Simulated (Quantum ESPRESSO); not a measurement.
## MnI2: band-structure run (part 1 of 2)

MnI2 (P-3m1, 3 atoms in the cell), computed with Kohn-Sham DFT of a periodic cell, PBEsol, GBRV 1.5 PBEsol, spin-polarised (Quantum ESPRESSO 7.5).

The structure derives from an entry of the Crystallography Open Database.

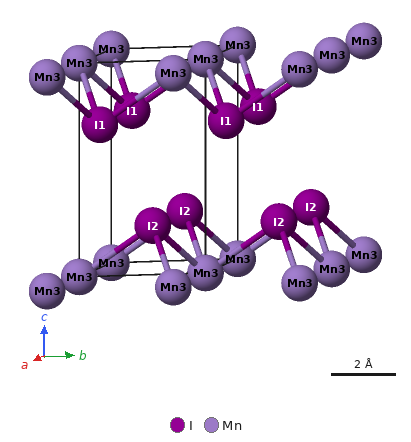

Figure 1. The structure as given in the input (ball-and-stick view of the cell of the calculation, repeated 2 × 2 × 1, seen slightly off an axis; atoms are numbered from 1 in the order of the input). Near neighbours in the crystal (not all of them lie inside the picture): I has 3 Mn at 2.95 Å; Mn has 6 I at 2.95 Å.

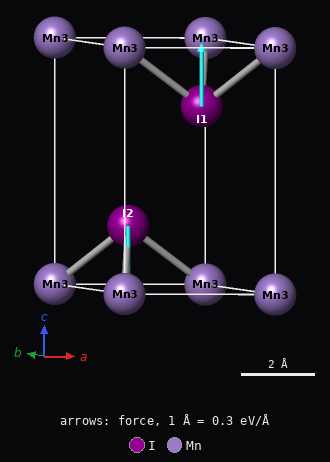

Figure 2. Forces on the atoms as teal arrows (ball-and-stick view of the cell of the calculation, seen at an oblique angle; atoms are numbered from 1 in the order of the input). The largest act on I1, I2 (0.53 eV/Å). The geometry is not a stationary point of this energy.

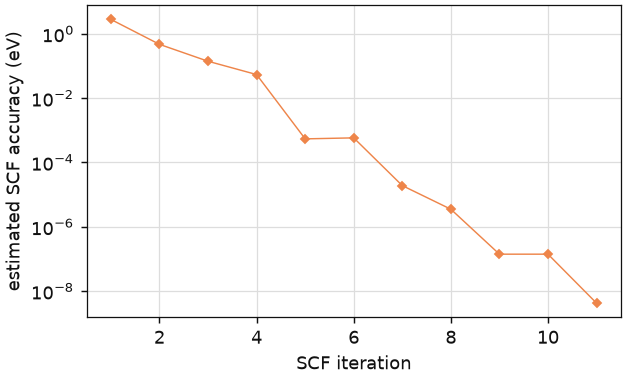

Figure 3. Convergence of the self-consistent field: estimated SCF accuracy against the iteration. The field takes 11 iterations in all.

The input that produced these results follows, with the program's output.

Input
```
&CONTROL
  calculation = 'scf'
  prefix = 'pwscf'
  outdir = './tmp'
  pseudo_dir = './pseudo'
  tprnfor = .true.
  tstress = .true.
  disk_io = 'low'
/
&SYSTEM
  ibrav = 0
  celldm(1) = 8
  nat = 3
  ntyp = 2
  ecutwfc = 45
  ecutrho = 360
  nbnd = 25
  occupations = 'smearing'
  smearing = 'fd'
  degauss = 0.00367493
  nspin = 2
  starting_magnetization(1) = 0
  starting_magnetization(2) = 0.2667
/
&ELECTRONS
  conv_thr = 6d-10
  electron_maxstep = 120
  mixing_beta = 0.3
/
ATOMIC_SPECIES
I    126.9045 i_pbesol_v1.uspp.F.UPF
Mn    54.9380 mn_pbesol_v1.5.uspp.F.UPF
CELL_PARAMETERS alat
  0.9826575848054   0.0000000000000   0.0000000000000
 -0.4913287924027   0.8510064316527   0.0000000000000
  0.0000000000000   0.0000000000000   1.6109915212435
ATOMIC_POSITIONS crystal
I      0.6666666667    0.3333333333    0.7500000000
I      0.3333333333    0.6666666667    0.2500000000
Mn     0.0000000000    0.0000000000    0.0000000000
K_POINTS automatic
7 7 4 0 0 0
```

File bands.in
```
&CONTROL
  calculation = 'bands'
  prefix = 'pwscf'
  outdir = './tmp'
  pseudo_dir = './pseudo'
  disk_io = 'low'
  verbosity = 'high'
/
&SYSTEM
  ibrav = 0
  celldm(1) = 8
  nat = 3
  ntyp = 2
  ecutwfc = 45
  ecutrho = 360
  nbnd = 25
  occupations = 'smearing'
  smearing = 'fd'
  degauss = 0.00367493
  nspin = 2
  starting_magnetization(1) = 0
  starting_magnetization(2) = 0.2667
/
&ELECTRONS
  conv_thr = 1d-08
  electron_maxstep = 120
  mixing_beta = 0.3
  diago_full_acc = .true.
  startingwfc = 'random'
/
ATOMIC_SPECIES
I    126.9045 i_pbesol_v1.uspp.F.UPF
Mn    54.9380 mn_pbesol_v1.5.uspp.F.UPF
CELL_PARAMETERS alat
  0.9826575848054   0.0000000000000   0.0000000000000
 -0.4913287924027   0.8510064316527   0.0000000000000
  0.0000000000000   0.0000000000000   1.6109915212435
ATOMIC_POSITIONS crystal
I      0.6666666667    0.3333333333    0.7500000000
I      0.3333333333    0.6666666667    0.2500000000
Mn     0.0000000000    0.0000000000    0.0000000000
K_POINTS crystal
60
 0.0000000000  0.0000000000  0.0000000000 1
 0.0625000000  0.0000000000  0.0000000000 1
 0.1250000000  0.0000000000  0.0000000000 1
 0.1875000000  0.0000000000  0.0000000000 1
 0.2500000000  0.0000000000  0.0000000000 1
 0.3125000000  0.0000000000  0.0000000000 1
 0.3750000000  0.0000000000  0.0000000000 1
 0.4375000000  0.0000000000  0.0000000000 1
 0.5000000000  0.0000000000  0.0000000000 1
 0.4583333333  0.0833333333  0.0000000000 1
 0.4166666667  0.1666666667  0.0000000000 1
 0.3750000000  0.2500000000  0.0000000000 1
 0.3333333333  0.3333333333  0.0000000000 1
 0.2962962963  0.2962962963  0.0000000000 1
 0.2592592593  0.2592592593  0.0000000000 1
 0.2222222222  0.2222222222  0.0000000000 1
 0.1851851852  0.1851851852  0.0000000000 1
 0.1481481481  0.1481481481  0.0000000000 1
 0.1111111111  0.1111111111  0.0000000000 1
 0.0740740741  0.0740740741  0.0000000000 1
 0.0370370370  0.0370370370  0.0000000000 1
 0.0000000000  0.0000000000  0.0000000000 1
 0.0000000000  0.0000000000  0.1250000000 1
 0.0000000000  0.0000000000  0.2500000000 1
 0.0000000000  0.0000000000  0.3750000000 1
 0.0000000000  0.0000000000  0.5000000000 1
 0.0625000000  0.0000000000  0.5000000000 1
 0.1250000000  0.0000000000  0.5000000000 1
 0.1875000000  0.0000000000  0.5000000000 1
 0.2500000000  0.0000000000  0.5000000000 1
 0.3125000000  0.0000000000  0.5000000000 1
 0.3750000000  0.0000000000  0.5000000000 1
 0.4375000000  0.0000000000  0.5000000000 1
 0.5000000000  0.0000000000  0.5000000000 1
 0.4666666667  0.0666666667  0.5000000000 1
 0.4333333333  0.1333333333  0.5000000000 1
 0.4000000000  0.2000000000  0.5000000000 1
 0.3666666667  0.2666666667  0.5000000000 1
 0.3333333333  0.3333333333  0.5000000000 1
 0.3000000000  0.3000000000  0.5000000000 1
 0.2666666667  0.2666666667  0.5000000000 1
 0.2333333333  0.2333333333  0.5000000000 1
 0.2000000000  0.2000000000  0.5000000000 1
 0.1666666667  0.1666666667  0.5000000000 1
 0.1333333333  0.1333333333  0.5000000000 1
 0.1000000000  0.1000000000  0.5000000000 1
 0.0666666667  0.0666666667  0.5000000000 1
 0.0333333333  0.0333333333  0.5000000000 1
 0.0000000000  0.0000000000  0.5000000000 1
 0.5000000000  0.0000000000  0.5000000000 1
 0.5000000000  0.0000000000  0.4000000000 1
 0.5000000000  0.0000000000  0.3000000000 1
 0.5000000000  0.0000000000  0.2000000000 1
 0.5000000000  0.0000000000  0.1000000000 1
 0.5000000000  0.0000000000  0.0000000000 1
 0.3333333333  0.3333333333  0.0000000000 1
 0.3333333333  0.3333333333  0.1250000000 1
 0.3333333333  0.3333333333  0.2500000000 1
 0.3333333333  0.3333333333  0.3750000000 1
 0.3333333333  0.3333333333  0.5000000000 1
```

Launched with:
```bash
OMP_NUM_THREADS=1 mpirun -n 2 pw.x -nk 2 -in pw.in > pw.out
OMP_NUM_THREADS=1 mpirun -n 2 pw.x -nk 2 -in bands.in > bands.out
```

What the program printed
```
This program is part of the open-source Quantum ESPRESSO suite
     for quantum simulation of materials; please cite
         "P. Giannozzi et al., J. Phys.:Condens. Matter 21 395502 (2009);
         "P. Giannozzi et al., J. Phys.:Condens. Matter 29 465901 (2017);
         "P. Giannozzi et al., J. Chem. Phys. 152 154105 (2020);
          URL
     in publications or presentations arising from this work. More details at

     Message from routine setup:
     using ibrav=0 with symmetry is DISCOURAGED, use correct ibrav instead

     K-points division:     npool     =       2
     Subspace diagonalization in iterative solution of the eigenvalue problem:
     a serial algorithm will be used

     G-vector sticks info
     --------------------
     sticks:   dense  smooth     PW     G-vecs:    dense   smooth      PW
     Sum        1531     769    223                79643    28195    4391

     Using Slab Decomposition

     bravais-lattice index     =            0
     lattice parameter (alat)  =       8.0000  a.u.
     unit-cell volume          =     689.7604 (a.u.)^3
     number of atoms/cell      =            3
     number of atomic types    =            2
     number of electrons       =        29.00
     number of Kohn-Sham states=           25
     kinetic-energy cutoff     =      45.0000  Ry
     charge density cutoff     =     360.0000  Ry
     scf convergence threshold =      6.0E-10
     mixing beta               =       0.3000
     number of iterations used =            8  plain     mixing
     Exchange-correlation= SLA  PW   PSX  PSC
                           (   1   4  10   8   0   0   0)

     celldm(1)=   8.000000  celldm(2)=   0.000000  celldm(3)=   0.000000
     celldm(4)=   0.000000  celldm(5)=   0.000000  celldm(6)=   0.000000

     crystal axes: (cart. coord. in units of alat)
               a(1) = (   0.982658   0.000000   0.000000 )
               a(2) = (  -0.491329   0.851006   0.000000 )
               a(3) = (   0.000000   0.000000   1.610992 )

     reciprocal axes: (cart. coord. in units 2 pi/alat)
               b(1) = (  1.017648  0.587540 -0.000000 )
               b(2) = (  0.000000  1.175079  0.000000 )
               b(3) = (  0.000000 -0.000000  0.620736 )

     PseudoPot. # 1 for I  read from file:
     i_pbesol_v1.uspp.F.UPF
     Pseudo is Ultrasoft + core correction, Zval =  7.0
     Generated by new atomic code, or converted to UPF format
     Using radial grid of  893 points,  6 beta functions with:
                l(1) =   0
                l(2) =   0
                l(3) =   1
                l(4) =   1
                l(5) =   2
                l(6) =   2
     Q(r) pseudized with  8 coefficients,  rinner =    1.500   1.500   1.500
                                                       1.500   1.500

     PseudoPot. # 2 for Mn read from file:
     mn_pbesol_v1.5.uspp.F.UPF
     Pseudo is Ultrasoft + core correction, Zval = 15.0
     Generated by new atomic code, or converted to UPF format
     Using radial grid of  859 points,  6 beta functions with:
                l(1) =   0
                l(2) =   0
                l(3) =   1
                l(4) =   1
                l(5) =   2
                l(6) =   2
     Q(r) pseudized with  8 coefficients,  rinner =    0.950   0.950   0.950
                                                       0.950   0.950

     atomic species   valence    mass     pseudopotential
     I                 7.00   126.90450     I ( 1.00)
     Mn               15.00    54.93800     Mn( 1.00)

     Starting magnetic structure
     atomic species   magnetization
     I               0.000
     Mn              0.267

     12 Sym. Ops., with inversion, found

   Cartesian axes

     site n.     atom                  positions (alat units)
         1        I      tau(   1) = (   0.4913288   0.2836688   1.2082436  )
         2        I      tau(   2) = (  -0.0000000   0.5673376   0.4027479  )
         3        Mn     tau(   3) = (   0.0000000   0.0000000   0.0000000  )

     number of k points=    28  Fermi-Dirac smearing, width (Ry)=  0.0037
                       cart. coord. in units 2pi/alat
        k(    1) = (   0.0000000   0.0000000   0.0000000), wk =   0.0051020
        k(    2) = (   0.0000000   0.0000000   0.1551839), wk =   0.0102041
        k(    3) = (   0.0000000   0.0000000  -0.3103679), wk =   0.0051020
        k(    4) = (   0.0000000   0.1678685   0.0000000), wk =   0.0306122
        k(    5) = (   0.0000000   0.1678685   0.1551839), wk =   0.0306122
        k(    6) = (   0.0000000   0.1678685  -0.3103679), wk =   0.0306122
        k(    7) = (   0.0000000   0.3357369   0.0000000), wk =   0.0306122
        k(    8) = (   0.0000000   0.3357369   0.1551839), wk =   0.0306122
        k(    9) = (   0.0000000   0.3357369  -0.3103679), wk =   0.0306122
        k(   10) = (   0.0000000   0.5036054   0.0000000), wk =   0.0306122
        k(   11) = (   0.0000000   0.5036054   0.1551839), wk =   0.0306122
        k(   12) = (   0.0000000   0.5036054  -0.3103679), wk =   0.0306122
        k(   13) = (   0.1453784   0.2518027   0.0000000), wk =   0.0306122
        k(   14) = (   0.1453784   0.2518027   0.1551839), wk =   0.0612245
        k(   15) = (   0.1453784   0.2518027  -0.3103679), wk =   0.0306122
        k(   16) = (   0.1453784   0.4196712   0.0000000), wk =   0.0612245
        k(   17) = (   0.1453784   0.4196712   0.1551839), wk =   0.0612245
        k(   18) = (   0.1453784   0.4196712  -0.3103679), wk =   0.0612245
        k(   19) = (   0.1453784   0.5875396   0.0000000), wk =   0.0306122
        k(   20) = (   0.1453784   0.5875396   0.1551839), wk =   0.0612245
        k(   21) = (   0.1453784   0.5875396  -0.3103679), wk =   0.0306122
        k(   22) = (   0.2907567   0.5036054   0.0000000), wk =   0.0306122
        k(   23) = (   0.2907567   0.5036054   0.1551839), wk =   0.0612245
        k(   24) = (   0.2907567   0.5036054  -0.3103679), wk =   0.0306122
        k(   25) = (   0.0000000   0.1678685  -0.1551839), wk =   0.0306122
        k(   26) = (   0.0000000   0.3357369  -0.1551839), wk =   0.0306122
        k(   27) = (   0.0000000   0.5036054  -0.1551839), wk =   0.0306122
        k(   28) = (  -0.1453784   0.4196712  -0.1551839), wk =   0.0612245

     Dense  grid:    79643 G-vectors     FFT dimensions: (  48,  48,  80)

     Smooth grid:    28195 G-vectors     FFT dimensions: (  36,  36,  60)

     Check: negative core charge=   -0.000004
     Generating pointlists ...
     new r_m :   0.2870 (alat units)  2.2960 (a.u.) for type    1
     new r_m :   0.2870 (alat units)  2.2960 (a.u.) for type    2

     Initial potential from superposition of free atoms

     starting charge      28.4997, renormalised to      29.0000
     Starting wfcs are   21 randomized atomic wfcs +    4 random wfcs

     Self-consistent Calculation

     iteration #  1     ecut=    45.00 Ry     beta= 0.30
     Davidson diagonalization with overlap
     ethr =  1.00E-02,  avg # of iterations =  5.4

     Threshold (ethr) on eigenvalues was too large:
     Diagonalizing with lowered threshold

     Davidson diagonalization with overlap
     ethr =  6.32E-04,  avg # of iterations =  1.6

     total energy              =    -341.35686167 Ry
     estimated scf accuracy    <       0.20487619 Ry

     total magnetization       =     5.00 Bohr mag/cell
     absolute magnetization    =     5.00 Bohr mag/cell

     iteration #  2     ecut=    45.00 Ry     beta= 0.30
     Davidson diagonalization with overlap
     ethr =  7.06E-04,  avg # of iterations =  2.1

     total energy              =    -341.39668421 Ry
     estimated scf accuracy    <       0.03427531 Ry

     total magnetization       =     5.00 Bohr mag/cell
     absolute magnetization    =     5.00 Bohr mag/cell

     iteration #  3     ecut=    45.00 Ry     beta= 0.30
     Davidson diagonalization with overlap
     ethr =  1.18E-04,  avg # of iterations =  2.8

     total energy              =    -341.40567629 Ry
     estimated scf accuracy    <       0.01019551 Ry

     total magnetization       =     5.00 Bohr mag/cell
     absolute magnetization    =     5.00 Bohr mag/cell

     iteration #  4     ecut=    45.00 Ry     beta= 0.30
     Davidson diagonalization with overlap
     ethr =  3.52E-05,  avg # of iterations =  1.7

     negative rho (up, down):  0.000E+00 3.383E-04

     total energy              =    -341.40957971 Ry
     estimated scf accuracy    <       0.00397096 Ry

     total magnetization       =     5.00 Bohr mag/cell
     absolute magnetization    =     5.00 Bohr mag/cell

     iteration #  5     ecut=    45.00 Ry     beta= 0.30
     Davidson diagonalization with overlap
     ethr =  1.37E-05,  avg # of iterations =  3.1

     negative rho (up, down):  0.000E+00 3.519E-04

     total energy              =    -341.40988771 Ry
     estimated scf accuracy    <       0.00003956 Ry

     total magnetization       =     5.00 Bohr mag/cell
     absolute magnetization    =     5.00 Bohr mag/cell

     iteration #  6     ecut=    45.00 Ry     beta= 0.30
     Davidson diagonalization with overlap
     ethr =  1.36E-07,  avg # of iterations =  5.8

     negative rho (up, down):  0.000E+00 3.504E-04

     total energy              =    -341.40992544 Ry
     estimated scf accuracy    <       0.00004229 Ry

     total magnetization       =     5.00 Bohr mag/cell
     absolute magnetization    =     5.00 Bohr mag/cell

     iteration #  7     ecut=    45.00 Ry     beta= 0.30
     Davidson diagonalization with overlap
     ethr =  1.36E-07,  avg # of iterations =  1.8

     negative rho (up, down):  0.000E+00 3.507E-04

     total energy              =    -341.40993633 Ry
     estimated scf accuracy    <       0.00000141 Ry

     total magnetization       =     5.00 Bohr mag/cell
     absolute magnetization    =     5.00 Bohr mag/cell

     iteration #  8     ecut=    45.00 Ry     beta= 0.30
     Davidson diagonalization with overlap
     ethr =  4.86E-09,  avg # of iterations =  3.1

     negative rho (up, down):  0.000E+00 3.494E-04

     total energy              =    -341.40993671 Ry
     estimated scf accuracy    <       0.00000026 Ry

     total magnetization       =     5.00 Bohr mag/cell
     absolute magnetization    =     5.00 Bohr mag/cell

     iteration #  9     ecut=    45.00 Ry     beta= 0.30
     Davidson diagonalization with overlap
     ethr =  8.83E-10,  avg # of iterations =  2.3

     negative rho (up, down):  0.000E+00 3.493E-04

     total energy              =    -341.40993684 Ry
     estimated scf accuracy    <       0.00000001 Ry

     total magnetization       =     5.00 Bohr mag/cell
     absolute magnetization    =     5.00 Bohr mag/cell

     iteration # 10     ecut=    45.00 Ry     beta= 0.30
     Davidson diagonalization with overlap
     ethr =  3.49E-11,  avg # of iterations =  3.9

     negative rho (up, down):  0.000E+00 3.492E-04

     total energy              =    -341.40993688 Ry
     estimated scf accuracy    <       0.00000001 Ry

     total magnetization       =     5.00 Bohr mag/cell
     absolute magnetization    =     5.00 Bohr mag/cell

     iteration # 11     ecut=    45.00 Ry     beta= 0.30
     Davidson diagonalization with overlap
     ethr =  3.47E-11,  avg # of iterations =  1.5

     negative rho (up, down):  0.000E+00 3.491E-04

     Magnetic moment per site  (integrated on atomic sphere of radius R)
     atom   1 (R=0.287)  charge=  4.7076  magn=  0.0965
     atom   2 (R=0.287)  charge=  4.7076  magn=  0.0965
     atom   3 (R=0.287)  charge= 13.5872  magn=  4.4918

     End of self-consistent calculation

 ------ SPIN UP ------------

          k = 0.0000 0.0000 0.0000 (  3513 PWs)   bands (ev):

   -76.5086 -45.3693 -45.3693 -45.3601  -8.1733  -7.4516   0.0712   1.4250
     1.4250   2.1579   2.1579   2.3628   3.8996   3.8996   3.9642   4.6183
     4.6183   7.3182   8.6600  10.7889  10.7889  12.5821  13.4510  13.4510
    13.7271

          k = 0.0000 0.0000 0.1552 (  3532 PWs)   bands (ev):

   -76.5086 -45.3693 -45.3693 -45.3601  -8.0975  -7.5547   0.3788   1.4332
     1.4332   2.1573   2.1573   2.3616   3.2662   3.8258   3.8258   4.7002
     4.7002   7.9747   8.7319  10.6773  10.6773  12.3256  12.9841  13.0405
    13.0405

          k = 0.0000 0.0000-0.3104 (  3580 PWs)   bands (ev):

   -76.5086 -45.3694 -45.3694 -45.3602  -7.9748  -7.7042   0.8303   1.4415
     1.4415   2.1568   2.1568   2.3451   2.5442   3.7628   3.7628   4.7713
     4.7713   8.6297   8.7474  10.5755  10.5755  12.0205  12.5400  12.7858
    12.7858

          k = 0.0000 0.1679 0.0000 (  3521 PWs)   bands (ev):

   -76.5086 -45.3695 -45.3694 -45.3601  -8.0670  -7.4081   0.2424   1.3403
     1.4574   2.0145   2.1126   2.2886   3.1738   3.6687   3.6707   4.4154
     4.6274   8.0953   9.3522  10.1648  11.0636  12.1364  12.4879  13.2685
    13.4773

          k = 0.0000 0.1679 0.1552 (  3527 PWs)   bands (ev):
```

The PBEsol band structure behind this (3 atoms in its input) took 3.4 min (wall time) on 2 MPI ranks of Arm Neoverse V1. The host was shared, so the time is rough.
